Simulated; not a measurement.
# Calculations on SrAl$_{4}$

### Relaxation

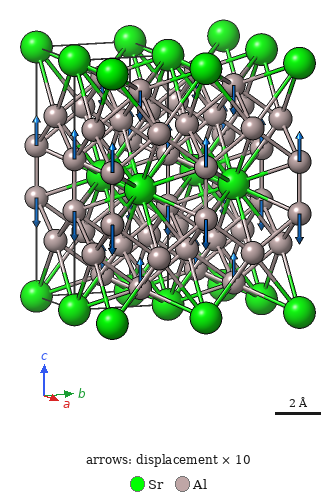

This is a relaxation of solid SrAl4 (set up in I4/mmm) (coarse preliminary run). The starting structure is drawn; blue arrows show the displacements (the part carried along by the change of the cell is left out), magnified 10 times.

The picture is a ball-and-stick view of the conventional cell (2 times the calculation's cell), repeated 2 × 2 × 1 with one cell outlined, seen slightly off an axis. Lengths and directions refer to the drawn axes.

Computed with an electronic-structure code, DFT PBE, scalar-relativistic, plane waves, PAW.

Input file:
```yaml
crystal:
  lattice:
    - [-2.24454, 2.24454, 5.6032]
    - [2.24454, -2.24454, 5.6032]
    - [2.24454, 2.24454, -5.6032]
  atoms:
    - { symbol: Sr, position: [0.0, 0.0, 0.0] }
    - { symbol: Al, position: [0.75, 0.25, 0.5] }
    - { symbol: Al, position: [0.25, 0.75, 0.5] }
    - { symbol: Al, position: [0.39572, 0.39572, 0.0] }
    - { symbol: Al, position: [0.60428, 0.60428, 0.0] }
basis:
  ecutwfc: 420
kpoints:
  mp_grid: { grid: [6, 6, 6] }
hamiltonian:
  xc: pbe
scf:
  occupations: { method: gaussian, width: 0.1 }
output:
  forces: true
  stress: true
  eigenvalues: true
relax:
  adjacent_minimum: "off"
  f_tol: 0.05
  max_steps: 80
  cell: { stress_tol: 0.5 }
```

Question: Atoms of which element are displaced furthest, and by how much?

Answer: Aluminium: up to 0.14 Å, against 0.00 Å for strontium.

Question: Describe the change and its energy.

Answer: The energy falls by 0.325 eV per cell of the calculation in 3 accepted moves (4 points after the start). Largest force component: 2.5 eV/Å at the start, 0.034 eV/Å at the end. The pressure goes from −0.18 to −0.07 GPa. The SCF was repeated once at an unchanged geometry on a basis and grid sized afresh for the cell, which shifted the energy by 0.2 meV per cell of the calculation at most. The largest moves relative to the cell, 0.14 Å, are those of Al4 and Al5. Al4 goes along −c. Sr stays in place. The drawn cell changes as follows: a = b 4.489 → 4.447 Å (−0.9 %), c 11.206 → 11.315 Å (+1.0 %); the volume changes by −0.9 %. Some distances before and after: Al4–Al5 2.337 → 2.640 Å, Al2–Al4 2.776 → 2.687 Å, Sr1–Al4 3.383 → 3.410 Å, Sr1–Al2 3.590 → 3.598 Å. The space group stays I4/mmm (No. 139).

### Relaxation

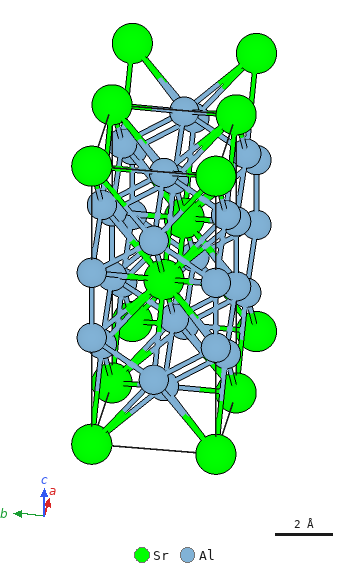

This is the input geometry for a relaxation of crystalline SrAl4 (set up in I4/mmm). The picture is a ball-and-stick view of the conventional cell (2 times the calculation's cell), repeated 2 × 1 × 1 with one cell outlined, seen from a free direction. Lengths and directions refer to the drawn axes.

Method: DFT PBE, scalar-relativistic, plane waves, PAW.

The input:
```yaml
crystal:
  lattice:
    - [-2.2235672186, 2.2235672186, 5.6572872508]
    - [2.2235672186, -2.2235672186, 5.6572872508]
    - [2.2235672186, 2.2235672186, -5.6572872508]
  atoms:
    - { symbol: Sr, position: [0.0, 0.0, 0.0] }
    - { symbol: Al, position: [0.75, 0.25, 0.5] }
    - { symbol: Al, position: [0.25, 0.75, 0.5] }
    - { symbol: Al, position: [0.3833272902, 0.3833272902, 0.0] }
    - { symbol: Al, position: [0.6166727098, 0.6166727098, 0.0] }
basis:
  ecutwfc: 420
kpoints:
  mp_grid: { grid: [12, 12, 12] }
hamiltonian:
  xc: pbe
scf:
  occupations: { method: gaussian, width: 0.1 }
output:
  forces: true
  stress: true
  eigenvalues: true
relax:
  adjacent_minimum: "off"
  f_tol: 0.005
  max_steps: 80
  cell: { stress_tol: 0.05 }
```

### Predict the outcome.

The largest moves relative to the cell, 0.005 Å, are those of Al4 and Al5. Al5 goes along −c. Sr stays in place. The drawn cell changes at constant volume: a = b 4.447 → 4.459 Å (+0.3 %), c 11.315 → 11.258 Å (−0.5 %). Some distances before and after: Al4–Al5 2.640 → 2.617 Å, Sr1–Al2 3.598 → 3.590 Å. The space group stays I4/mmm (No. 139). Over 2 accepted moves (3 points after the start) the energy falls by 1.7 meV per cell of the calculation. The largest force component goes from 0.088 to 0.00084 eV/Å. The pressure goes from 0.00 to 0.00 GPa. At 1 point the geometry stayed and the basis and grid were re-selected for the new cell (energy shift of less than 0.05 meV per cell of the calculation at most each time). The run took about 80 core-seconds on a shared host.

### A change

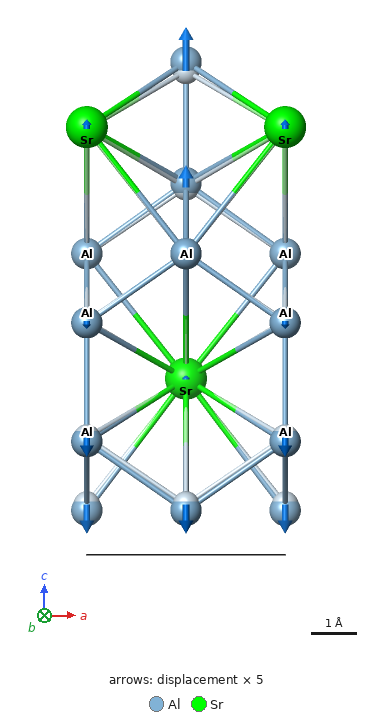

A (0 0 1) slab of SrAl4 as cut from the relaxed bulk, drawn pale, and a changed version of it, drawn solid. The blue arrows show how the atoms are displaced, magnified 5 times. A ball-and-stick model of the cell of the calculation, outlined in the plane, without the vacuum, seen along the b axis.

Method: DFT PBE, scalar-relativistic, plane waves, PAW. (plane-wave cutoff 420 eV; occupations gaussian; smearing width 0.1 eV; no spin polarisation) The k-mesh is chosen for each cell (8×8×6, 8×8×1).

> What was done to the structure, and with what result?

The atoms of the slab are relaxed at the bulk's in-plane cell. The surface energy (mean of the two faces) falls from 1.45 to 1.43 J/m². The top spacing, between the Al and Sr planes, goes from 1.31 to 1.46 Å (+11.8 %), the bottom one (Al2 to Al) from 1.51 to 1.55 Å (+2.9 %). The work function of the top face goes from 4.55 to 4.52 eV. The lattice vectors keep their values. An Al atom moves most relative to the layer's centre: 0.20 Å along the normal (+c). By element the largest moves are Al 0.20 Å, Sr 0.04 Å. Some distances before and after: Al–Sr 3.590 → 3.586 to 3.709 Å, Al–Al 2.617 → 2.670 to 2.715 Å, Al–Sr 3.414 → 3.393 to 3.476 Å, Al–Al 2.690 → 2.715 to 2.740 Å.
